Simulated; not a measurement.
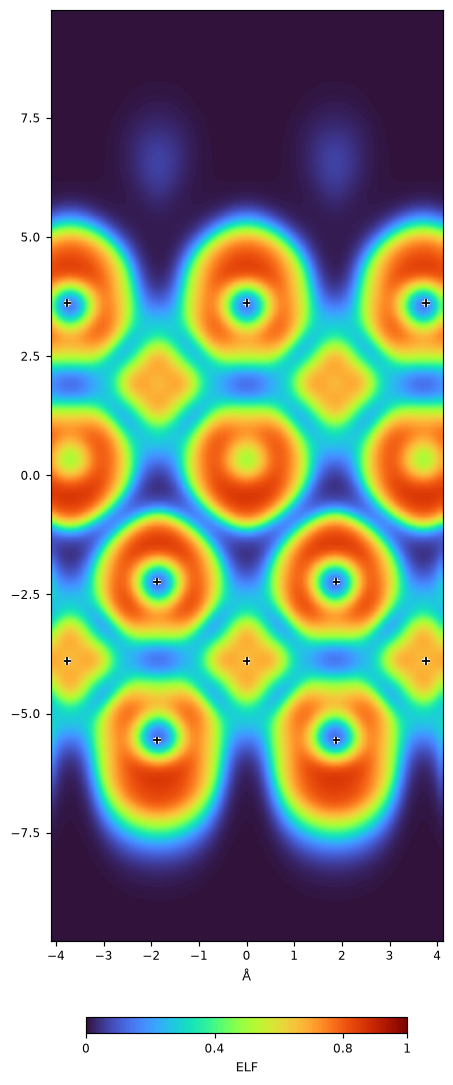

The ELF on a plane through atoms (crosses mark nuclei in the plane).

Theory: DFT PBEsol, scalar-relativistic, plane waves, PAW.

Candidates:
A. WS2, a = 3.15 Å, b = 3.15 Å, c = 19.15 Å, α = 90.00°, β = 90.00°, γ = 120.00°. Space group R3m; a cell that goes back to a database of computed crystals (as listed there, or changed since), not necessarily the ambient phase.
B. Pt5Se12 (slab), a = 3.76 Å, b = 8.13 Å, c = 26.12 Å, α = 90.00°, β = 90.00°, γ = 90.00°. Not relaxed (largest force 0.7 eV/Å).
C. ZnSe, a = 5.63 Å, b = 5.63 Å, c = 5.63 Å, α = 90.00°, β = 90.00°, γ = 90.00°. Space group F-43m.

> Which candidate gave the map?

Candidate B: Pt5Se12 on the (010) plane of the calculation cell, a cut from vacuum to vacuum, which holds Se and Pt. Pt–Se (2.51 Å): the ELF is about 0.50 at the midpoint.

Timing: 3 timed runs behind this (inputs of 2 to 17 atoms) took 12 s to 2 min of wall time each, on 1 to 4 threads of various Arm Neoverse and Intel Xeon processors. The hosts were shared with other jobs. The program was a development build.
